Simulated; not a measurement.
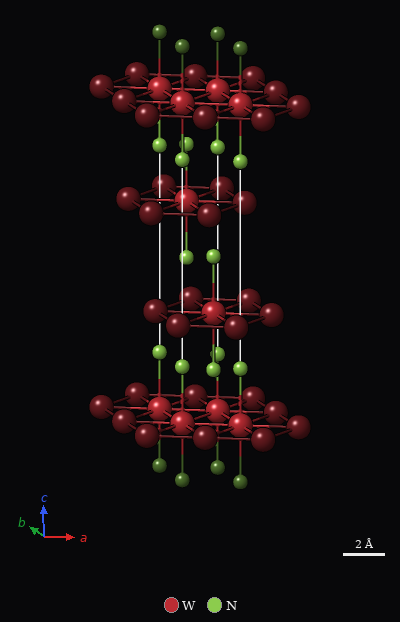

The structure (ball-and-stick view of the cell 3 times as large as that of the calculation, set on its symmetry axes, seen slightly off an axis; neighbours outside the cell are drawn fainter).

## WN2: single-point calculation

- system: WN2 (R-3m, 3 atoms in the cell)
- method: DFT PBE, scalar-relativistic, plane waves, PAW, no spin polarisation

The structure derives from an entry of the Crystallography Open Database. Figures and captions count atoms from 1; the log counts them from 0 in places.

## The input
```yaml
crystal:
  lattice:
    - [1.4449992782, 0.8342707223, 5.4666700679]
    - [-1.4449992782, 0.8342707223, 5.4666700679]
    - [0.0, -1.6685414444, 5.4666700679]
  atoms:
    - { symbol: W, position: [0.0, 0.0, 0.0] }
    - { symbol: "N", position: [0.177, 0.177, 0.177] }
    - { symbol: "N", position: [0.823, 0.823, 0.823] }
basis:
  ecutwfc: 420
  ecutrho_ratio: 4
kpoints:
  mp_grid: { grid: [14, 14, 14] }
hamiltonian:
  xc: pbe
scf:
  occupations: { method: gaussian, width: 0.05 }
output:
  forces: true
  stress: true
  eigenvalues: true
```

Launched with:
```bash
dft run input.yaml --threads 4 --pin off --max-ram 9216MiB --backend cpu --events-out ev --progress --plain --runs-dir out
```

## What the program printed
```
basis.fft_grid_basis auto: the FFT boxes are laid along the combinations [[1, 0, -1], [0, 1, -1], [0, 0, 1]] of the cell's own vectors, 2.890, 2.890 and 5.716 Å long. The dense box has 20×20×40 points. Along the cell's own vectors, as sized, it would have 40×40×40, 4.00 times as many. Of the 12 symmetry operations that the crystal satisfies within crystal.symmetry.tolerance (time reversal apart; of a slab, those that keep its plane) the dense box along the cell's own vectors carries 12, and the one as laid loses 8 of those. basis.fft_grid_basis: typed keeps the cell's own vectors: state it where this run's energies or levels are differenced outside the engine with another run's, or held beside a run that keeps those vectors.
Engine: dft, x86_64-unknown-linux-gnu
Pseudopotentials: kind: paw
Pseudopotential: W, paw, valence charge 14, recommended cutoff 420 eV (normal), W.paw
Pseudopotential: N, paw, valence charge 5, recommended cutoff 420 eV (normal), N.paw
Functional definition: PBE
  parameter kappa = 0.804
  parameter beta = 0.06672455060314922
  exchange = pbe_x(kappa = kappa, mu = beta*pi^2/3)
  correlation = pbe_c(beta = beta)
Crystal: 3 atoms, lattice volume = 39.541 Å³
Basis set: ecut = 420 eV, 781 PW (Γ), FFT grids on a1−a3, a2−a3, a3, exchange–correlation on 40×40×80 points (8 copies of the dense FFT grid, shifted against one another)
Bands: 16, of which v1, the nominal top of the filled ones, is band 12 counted from 1 (11 counted from 0)
Symmetry: 12 space group operations
Space group: R-3m (ITA 166), of the structure as read, at distance tolerance 3.4e-5 Å
k-points: 288 of 2744
Non-local potential: W, projectors of the file, l = 0: 3, l = 1: 2, l = 2: 2, l = 3: 1
Non-local potential: N, projectors of the file, l = 0: 2, l = 1: 2, l = 2: 1
PAW form: soft (Blöchl's): semilocal exchange-correlation on the pseudo side does not see the compensation charge
PAW one-centre angular grid: W, 590 points (default); XC on 64 Gauss nodes
PAW one-centre angular grid: N, 110 points (default); XC on 64 Gauss nodes
Initial density: superposition of atomic densities (neutral atoms: chi_scale 0, normalization atom), corrected by the library's trained network
Initial wavefunctions: pseudopotential atomic-orbital guess
Functional: x = pbe(κ = 0.804, μ = 0.2195149727645171), c = pbe(β = 0.06672455060314922)
SCF iter   1: F=—  HF=-11144.386780 eV  |F-HF|=—  |Δ(HF+E_count)|=         —  Δρ=1.05e-2  dr2=4.77e-2  ethr=1.77e-3  ⟨swp⟩=5.4  Hψ=20166  notcnv=0
preconditioner: auto → none  [metal: Δε(μ)=0.006 eV  Ē_g=8.120 eV  σ=0.050 eV  W_gap=0.07  n_scr=4 (ndim 8)  ℏωp=23.6 eV  f_vac=0.000  D(μ)=2.63/eV (n_scr^D=30)  sad-step TF]
SCF iter   2: F=—  HF=-11144.384208 eV  |F-HF|=—  |Δ(HF+E_count)|=   2.57e-3  Δρ=5.91e-3  dr2=2.51e-2  ethr=1.99e-4  ⟨swp⟩=1.0  Hψ=6922  notcnv=0
SCF iter   3: F=—  HF=-11144.382094 eV  |F-HF|=—  |Δ(HF+E_count)|=   2.11e-3  Δρ=9.56e-4  dr2=2.38e-4  ethr=1.05e-4  ⟨swp⟩=1.2  Hψ=4743  notcnv=0
SCF iter   4: F=—  HF=-11144.382093 eV  |F-HF|=—  |Δ(HF+E_count)|=   8.05e-7  Δρ=2.66e-4  dr2=5.26e-5  ethr=9.92e-7  ⟨swp⟩=2.8  Hψ=7585  notcnv=0
SCF iter   5: F=—  HF=-11144.382098 eV  |F-HF|=—  |Δ(HF+E_count)|=   4.80e-6  Δρ=6.35e-5  dr2=1.09e-6  ethr=2.19e-7  ⟨swp⟩=1.9  Hψ=6954  notcnv=0
SCF iter   6: F=-11144.382098 eV  HF=-11144.382098 eV  |F-HF|=1.21e-8  |Δ(HF+E_count)|=   3.82e-8  Δρ=1.12e-5  dr2=3.15e-8  ethr=4.17e-10  ⟨swp⟩=5.7  Hψ=20911  notcnv=0
SCF 1 converged in 6 iterations: F = -11144.382098 eV  dr2 = 3.15e-8
  greatest PAW one-centre occupation: 0.999 electrons in one spin orbital (limit 2), on the W atom at site 0 (counted from 0), in its partial waves of l = 0
SCF converged after 6 iterations
Free energy (F): -11144.382098 eV
Harris-Foulkes:  -11144.382098 eV  (|F-HF|=1.21e-8)
Internal energy: -11144.379426 eV  (E = F + TS)
E sigma→0 (E₀):  -11144.380762 eV
Entropy (-TS):   -0.002672 eV (-0.891 meV/atom)
Fermi energy:    11.801896 eV
--- Per-component energies (eV) ---
  E_band       = -199.122140
  E_kinetic    = 685.443619
  E_local      = -1247.676816  (includes V_loc(G=0)·N_el)
  E_nonlocal   = 96.226982
  E_hartree    = 403.188663
  E_xc         = -379.092231
  E_vxc        = -380.855093  (∫ρ·V_xc dr)
  E_paw        = -8812.985317  (= ΣΔE_a)
  E_vpaw       = -158.640225  (= ΣTr[D̂ρ^β])
  E_aug_tail   = 0.000091  (compensation charges beyond the density's cutoff)
  E_ewald      = -1889.484417
  E_smearing   = -0.002672  (= −TS)
  E_closure    = 0.000000  (closes the sum)
  Σ components = -11144.382098   (vs F -11144.382098, Δ=0.00e0)
--- Forces (eV/Å), atoms counted from 1 ---
  atom   1  W      0.00000000     0.00000000     0.00000000
  atom   2  N      0.00000000     0.00000000     0.58268557
  atom   3  N      0.00000000    -0.00000000    -0.58268557
  max |Σ_I F_I| component: 2.22e-16 eV/Å
--- Stress (GPa, compression-positive) ---
      -21.054322       0.000000       0.000000
        0.000000     -21.054322       0.000000
        0.000000       0.000000     -15.594440
  P = ⅓ Tr σ = -19.2344 GPa (-192.344 kbar)
--- Band table (eV; the first three rows and the last of 288) ---
  k-point 0: bands = ["-62.5794", "-27.1064", "-26.1935", "-26.1935", "-8.4360", "3.6065", "5.5193", "6.5033", "6.5033", "7.3051", "10.8046", "11.5963", "11.5963", "13.6980", "14.0135", "14.0135"]
  k-point 1: bands = ["-62.5766", "-27.1015", "-26.2316", "-26.2024", "-8.3505", "3.4612", "5.6118", "5.7497", "6.3844", "8.2745", "10.8786", "11.4354", "11.7616", "13.4034", "13.7669", "14.0887"]
  k-point 2: bands = ["-62.5687", "-27.0875", "-26.3374", "-26.2272", "-8.0957", "2.7675", "5.0253", "6.0776", "6.3273", "9.3645", "10.9910", "11.1471", "12.2485", "12.7164", "13.1755", "13.9673"]
  k-point 287: bands = ["-62.5793", "-27.1070", "-26.1935", "-26.1935", "-8.3970", "2.8311", "6.3060", "6.5179", "6.5179", "7.2230", "11.5579", "11.5579", "11.9278", "13.3884", "14.0443", "14.0443"]
```

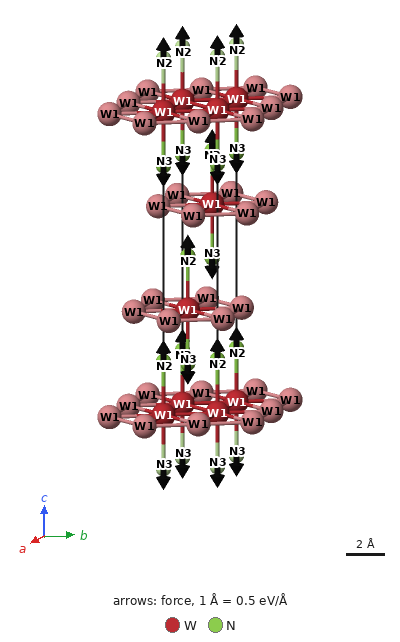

Forces on the atoms as black arrows (ball-and-stick view of the cell 3 times as large as that of the calculation, set on its symmetry axes, seen slightly off an axis; neighbours outside the cell are drawn fainter; atoms are numbered from 1 in the order of the input). The largest act on N2, N3 (0.58 eV/Å). The geometry is not a stationary point of this energy.

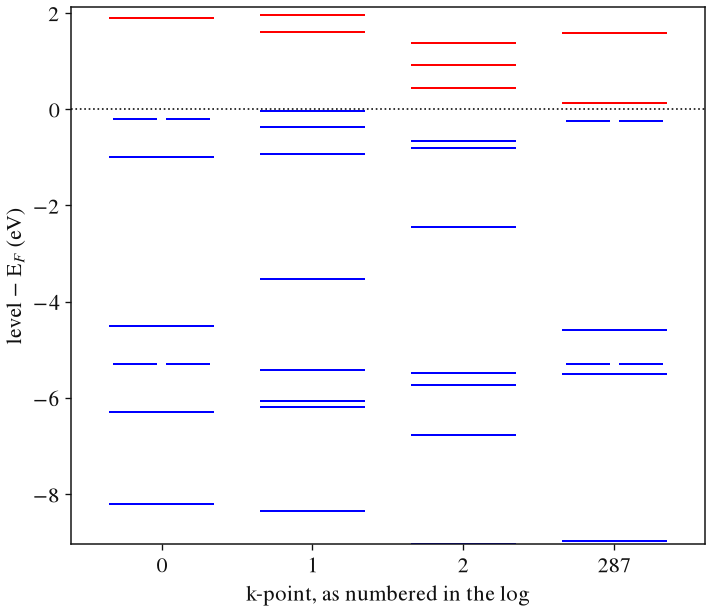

Kohn–Sham levels near the Fermi level (dotted) at the few k-points that the log prints; levels within 0.02 eV of each other stand side by side. The system is metallic on the full mesh.

## Key numbers

| quantity | value |
| --- | --- |
| outcome | converged |
| space group (tolerance 0.01 Å) | R-3m (166) |
| electrons treated | 24 |
| free energy | −11144.3821 eV |
| Fermi energy | 11.802 eV |
| gap on the k-point mesh | none (metallic) |
| pressure | −19.23 GPa |
| largest force (length of the vector) | 0.583 eV/Å |
| hardware | 4 threads of Intel Xeon (Sapphire Rapids), 32 GiB of memory available, shared host |
| wall time | 1.8 s (CPU time 6.2 s) |
| peak memory | 0.5 GiB |

## Notes

Spin–orbit coupling is left out, which matters for W. The cell is under a tension of 19.2 GPa at this level, so it is not at its equilibrium volume.
